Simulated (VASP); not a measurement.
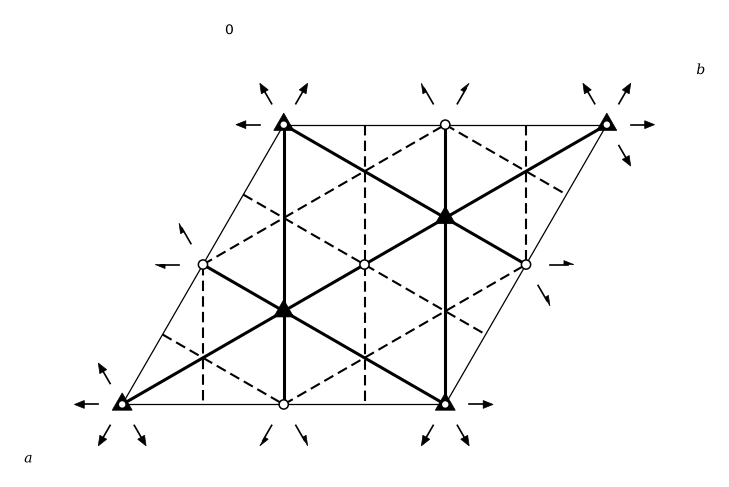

Symmetry elements of a space group, projected down c, computed from the operations of a computed or model structure of composition FeI2.

Graphical symbols as in the International Tables (origin upper left, heights as fractions; handed screw axes are marked by their printed symbols).

**Give the Hermann–Mauguin symbol and number.**

P-3m1, No. 164; primitive trigonal (hexagonal lattice), point group -3m, 12 general positions a cell.

**List the elements shown.**

−3 axes along c at (0, 0); 3 axes along c at (1/3, 2/3), (2/3, 1/3); inversion centres at (0, 0), (0, 1/2), (1/2, 0), (1/2, 1/2); mirror planes holding c and [1 2 0] or [2 1 0] or [−1 1 0]; in-plane glide planes holding c and [1 2 0] or [2 1 0] or [−1 1 0]; 2 axes along [1 1 0] at height 0; 2 axes along a at height 0; 2 axes along b at height 0; 2₁ axes along [1 1 0] at height 0; 2₁ axes along a at height 0; 2₁ axes along b at height 0. Heights repeat every half period; positions are (a, b) fractions, modulo 1.

**Write the general positions (in any order).**

x, y, z; −x, −y, −z; −y, x−y, z; y, −x+y, −z; −x+y, −x, z; x−y, x, −z; y, x, −z; −y, −x, z; x−y, −y, −z; −x+y, y, z; −x, −x+y, −z; x, x−y, z

The PBE cell relaxation behind this (3 atoms in its input) took 18 min on one MPI rank of Intel Xeon Platinum 8259CL (Skylake/Cascade Lake). The command was `mpirun -np 1 vasp_std > vasp.out`. The host was shared, so the time is rough.
